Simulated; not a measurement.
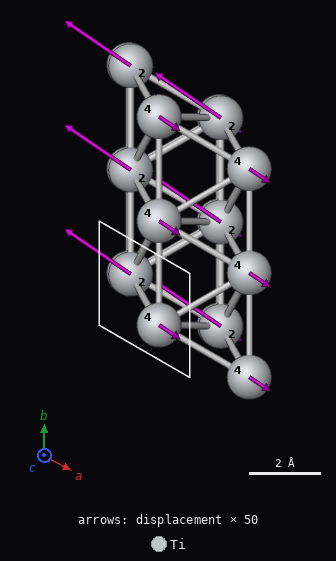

A relaxation of crystalline Ti (set up in P1). The starting structure is drawn; purple arrows show the displacements, 50 times their true length.

The picture is a ball-and-stick view of the cell of the calculation, repeated 2 × 3 × 1 with one cell outlined, seen along the c axis.

Theory: DFT r2SCAN, scalar-relativistic, plane waves, PAW. (plane-wave cutoff 500 eV; k-point mesh 12 × 12 × 4; occupations gaussian; smearing width 0.15 eV; no spin polarisation; cell and atoms relaxed; force threshold 0.01 eV/Å; at most 80 steps)

**Describe the change and its energy.**

The energy falls by 0.8 meV per atom in 2 accepted moves (3 points after the start). Largest force component: 0.11 eV/Å at the start, 0.0017 eV/Å at the end. The pressure goes from 0.03 to 0.01 GPa. The SCF was repeated once at an unchanged geometry on a basis and grid sized afresh for the cell, which shifted the energy by less than 0.05 meV per atom at most. The atom that moves furthest relative to the cell is a Ti atom (0.045 Å along −a). The drawn cell changes at constant volume: a = b unchanged at 2.936 Å, c 9.272 → 9.274 Å (0.0 %). Some distances before and after: Ti–Ti 2.840 → 2.872 Å, Ti–Ti 2.901 → 2.872 Å. Within 0.06 Å the space group is Amm2 at the start and P6_3/mmc at the end; at a tighter tolerance it can be lower.

Timing: the r2SCAN cell relaxation behind this (4 atoms in its input) took 4.2 min (wall time) on 2 threads of Arm Neoverse V2, with a peak memory of 0.92 GiB. Launch command: `dft run input.yaml --threads 2 --pin off --max-ram 5120MiB --backend cpu --events-out ev --progress --plain --runs-dir out`. The host was shared, and the program was a development build.
